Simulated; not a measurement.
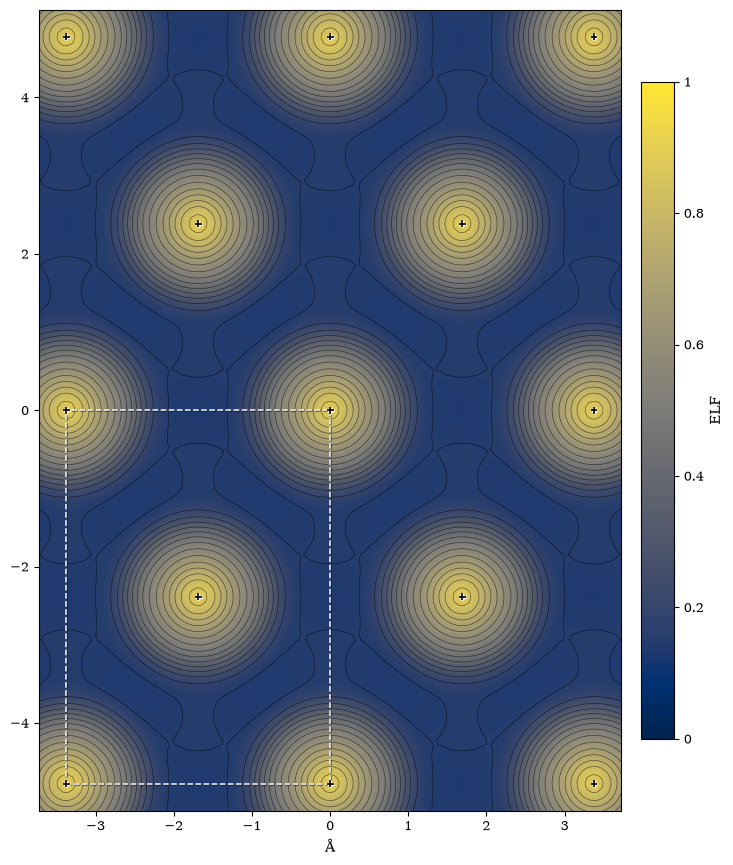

The electron localisation function on a plane through atoms (crosses mark nuclei in the plane).

The calculation used an electronic-structure code, Kohn-Sham DFT of a periodic cell, PBE0, built-in PAW.

Candidates:
A. Ge, a = 2.78 Å, b = 5.17 Å, c = 2.68 Å, α = 90.00°, β = 90.00°, γ = 90.00°. Space group Cmmm; a cell that goes back to a database of computed crystals (as listed there, or changed since), not necessarily the ambient phase.
B. Ag, a = 3.38 Å, b = 3.38 Å, c = 3.38 Å, α = 90.00°, β = 90.00°, γ = 90.00°. Space group Im-3m; a cell that goes back to a database of computed crystals (as listed there, or changed since), not necessarily the ambient phase; computed pressure about −4 GPa in this cell.
C. AlP, a = 5.56 Å, b = 5.56 Å, c = 5.56 Å, α = 90.00°, β = 90.00°, γ = 90.00°. Space group F-43m; computed pressure about −4 GPa in this cell.

Which candidate gave the map?

Answer. Candidate B: Ag on the (101̄) plane of the conventional cell, which holds Ag. Ag–Ag (2.92 Å): the ELF is about 0.15 at the midpoint; no localised pair shows between them.

Run times: 3 timed runs behind this (PBE0 single point) needed 21 to 61 s of wall time each, on 2 threads of Intel Xeon at 2.5 GHz (Skylake/Cascade Lake). The hosts were shared, so the times are rough. The program was a development build.
